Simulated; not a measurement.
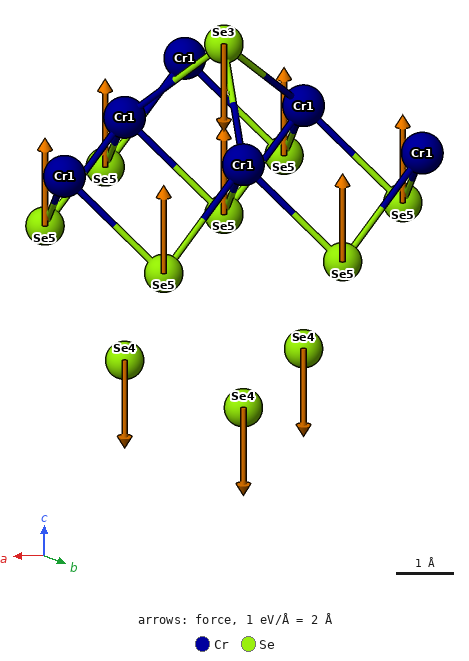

Starting geometry of crystalline CrSe$_{2}$ (a generated structure, set up in P-3m1) (coarse preliminary run) with the computed forces as orange arrows. The picture is a ball-and-stick view of the atoms within 4.2 Å of the atom that moves most (axes of the cell of the calculation), seen from a free direction.

Case: Mo → Cr, S → Se on all its sites, cell and atoms relaxed.

Computed with DFT PBE+D3(BJ), scalar-relativistic, plane waves, PAW. Set-up: plane-wave cutoff 420 eV; k-point mesh 9 × 9 × 2; occupations gaussian; smearing width 0.1 eV; no spin polarisation; cell and atoms relaxed; force threshold 0.05 eV/Å; at most 60 steps.

Is this structure relaxed? If not, where do the atoms go?

It isn't relaxed: the largest force vector, on Se atoms, is 0.84 eV/Å. The atoms end up moving mostly along the starting forces (cosine between the two patterns 0.99). Over 2 accepted moves (4 points after the start) the energy falls by 25.2 meV per atom. Largest force component: 0.84 eV/Å at the start, 0.024 eV/Å at the end. Pressure: −6.15 GPa at the start and −0.02 GPa at the end. The line search rejected the trial step at point 2 of the run, counted from 0. The SCF was repeated once at an unchanged geometry on a basis and grid sized afresh for the cell, which shifted the energy by 0.1 meV per atom at most. The largest moves relative to the cell, 0.060 Å, are those of Se4 and Se5. Se5 goes along +c. Largest moves by element: Se 0.060 Å, Cr 0.008 Å. The volume changes by −3.0 %, with a = b 3.235 → 3.172 Å (−2.0 %), c 12.423 → 12.534 Å (+0.9 %). Near-neighbour distances that change, for instance: Cr1–Se3 2.465 → 2.412 Å. The space group stays P-3m1 (No. 164). Cost: 28 s on 1 thread of Intel(R) Xeon(R) 6975P-C (Granite Rapids) (shared host), peak memory 0.49 GiB.
